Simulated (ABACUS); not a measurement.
**A series of single points on V**

System: V (Im-3m, 1 atom in the cell).
Method: Kohn-Sham DFT of a periodic cell, AM05, PseudoDojo NC SR 0.5 PBE standard, spin-polarised (ABACUS 3.10.1).

The 7 runs differ only in the geometry, by an even scaling of the cell at fixed fractional positions. The structure derives from an entry of the Crystallography Open Database.

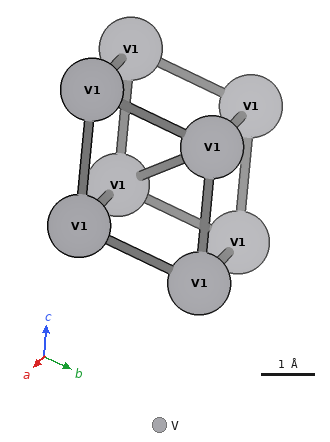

Figure 1. The structure of run 4 (ball-and-stick view of the cell of the calculation, seen slightly off an axis; atoms are numbered from 1 in the order of the input).

## Input of run 4
```
INPUT_PARAMETERS
suffix              V
calculation         scf
basis_type          pw
pseudo_dir          ./
symmetry            1
dft_functional      GGA_X_AM05+GGA_C_AM05
ecutwfc             84
pseudo_rcut         10
nspin               2
nbands              12
ks_solver           dav
smearing_method     fd
smearing_sigma      0.00367493
scf_thr             1e-08
scf_nmax            100
mixing_type         broyden
mixing_beta         0.4
cal_force           1
cal_stress          1
kpar                4
```

## File STRU of run 4
```
ATOMIC_SPECIES
V 50.9415 V.upf

LATTICE_CONSTANT
4.9566214992

LATTICE_VECTORS
-0.5773502692 0.5773502692 0.5773502692
0.5773502692 -0.5773502692 0.5773502692
0.5773502692 0.5773502692 -0.5773502692

ATOMIC_POSITIONS
Cartesian

V
0.0
1
0.0000000000 0.0000000000 0.0000000000 1 1 1 mag 2
```

## File KPT of run 4
```
K_POINTS
0
Gamma
10 10 10 0 0 0
```

Command:
```bash
OMP_NUM_THREADS=1 mpirun -np 4 abacus > log
```

Lattice vectors (Å) and fractional positions of run 4:
```
  -1.514350    1.514350    1.514350
   1.514350   -1.514350    1.514350
   1.514350    1.514350   -1.514350
V   0.000000  0.000000  0.000000
```

Run 3 differs from it as follows:
```diff
-4.9566214992
+4.9233545806
```

## Results, with one run withheld

```csv
run,volume per atom (Å³),"free energy per atom, from the lowest run given (meV)",pressure (GPa)
1,13.058,0.00,−1.31
2,13.336,5.73,−5.29
3,13.613,?,?
4,13.891,36.56,−12.33
5,14.169,60.41,−15.29
6,14.447,89.17,−17.95
7,14.725,122.33,−20.35
```

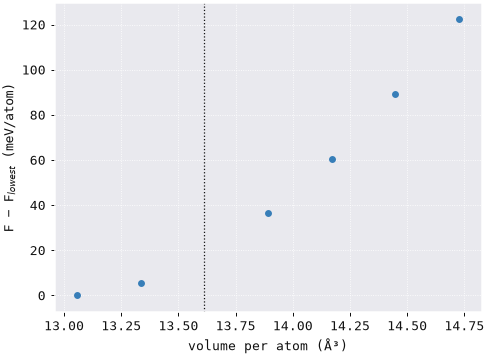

Figure 2. Free energy per atom of the runs given; the dotted line marks run 3.

Fit the runs given and predict run 3.

A cubic polynomial in V^(−2/3) (the Birch–Murnaghan form), fitted to the 6 runs given, misses them by at most 0.01 meV per atom. With x = V^(−2/3) − 0.17284 Å⁻², it reads F = 38.531 − 9446.8 x + 5.7523e+05 x² − 1.0129e+05 x³ (meV per atom). At run 3 it gives 18.11 meV per atom, and the run itself gives 18.13. The slope of the fit gives a pressure −dF/dV of −8.95 GPa there, and the run prints −9.04 GPa. The two needn't agree exactly: the fit is approximate, and the printed stress carries an error of its own. The fit has no minimum inside this range.

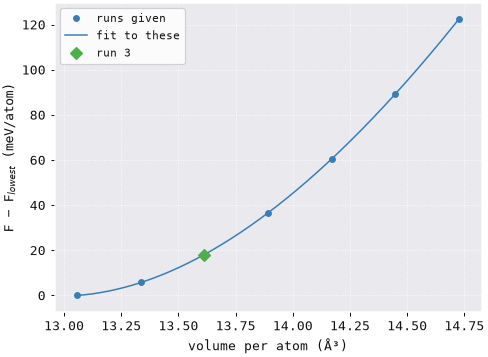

Figure 3. The fit and the withheld run.

## Some lines of the output (run 3)
```
[...]
 E_Fermi        1.2793870297         17.4069535519
 E_Fermi        1.2105434046         16.4702879785
 E_Fermi        1.2032521055         16.3710847658
 E_Fermi        1.2022601819         16.3575889518
 E_Fermi        1.2018727734         16.3523179886
 E_Fermi        1.2017444284         16.3505717663
 E_Fermi        1.2017483999         16.3506258008
 E_Fermi        1.2017323025         16.3504067853
 E_KS(sigma->0) -147.2740127220      -2003.7657403437
 E_Fermi        1.2017528476         16.3506863149
 final etot is -2003.7721082 eV
 EFERMI = 16.350686315 eV
 TOTAL-PRESSURE: -90.372967 KBAR
 !FINAL_ETOT_IS -2003.7721081588033485 eV
```

Cost: 7 timed runs behind this (AM05 equation of state) needed 6.2 to 6.9 s of wall time each (median 6.5 s), on 4 MPI ranks of Intel Xeon Platinum 8488C (Sapphire Rapids). The hosts were shared, so the times are rough.
